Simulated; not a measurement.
SiGe

Input

```
crystal:
  lattice:
    - [0.0, 2.8845101015, 2.8845101015]
    - [2.8845101015, 0.0, 2.8845101015]
    - [2.8845101015, 2.8845101015, 0.0]
  atoms:
    - { symbol: Si, position: [0.0, 0.0, 0.0] }
    - { symbol: Ge, position: [0.75, 0.75, 0.75] }
basis:
  ecutwfc: 420
kpoints:
  mp_grid: { grid: [12, 12, 12] }
hamiltonian:
  xc: pbesol
scf:
  occupations: { method: gaussian, width: 0.05 }
output:
  forces: true
  stress: true
  eigenvalues: true
  populations: true
  write_density: true
  write_potential: true
  elf: true
  volumetric_format: npy
```

Command:

```sh
dft run input.yaml --threads 1 --pin off --max-ram 1331MiB --backend cpu --events-out ev --progress --plain --runs-dir out
```

Below, planes, directions and counts refer to the conventional cell (a = 5.77 Å, b = 5.77 Å, c = 5.77 Å, α = 90.00°, β = 90.00°, γ = 90.00°).

Space group F-43m; a structure from a database of computed crystals, not necessarily the ambient phase; changed on purpose from its base cell (functional PBEsol, strained and moved within the space group); computed pressure about −7 GPa in this cell.

Computed with DFT PBEsol, scalar-relativistic, plane waves, PAW.

> What can the converged valence pseudo-density and electron localisation function tell about the bonding?

Si–Ge (2.50 Å): ρ at the midpoint is about 0.47 e/Å³; the ELF peaks at about 0.90 between the atoms, as expected for a covalent bond.

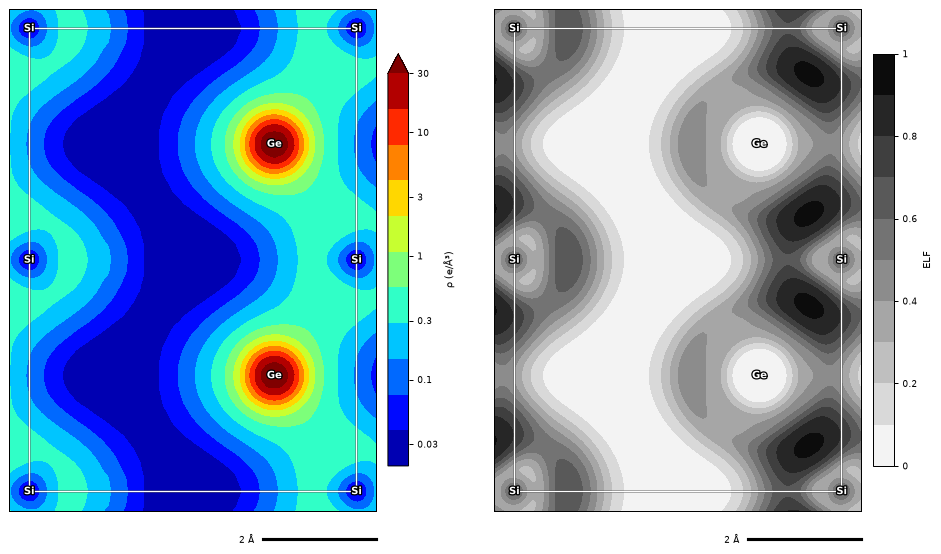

Computed valence pseudo-density and electron localisation function on the (101) plane of the conventional cell, in this order. 

The density is the valence pseudo-density of a PAW calculation; it isn't the true density close to the nuclei.

Timing: the PBEsol single point behind this (2 atoms in its input) took 10 s of wall time on one thread (processor not recorded). The program was a development build.
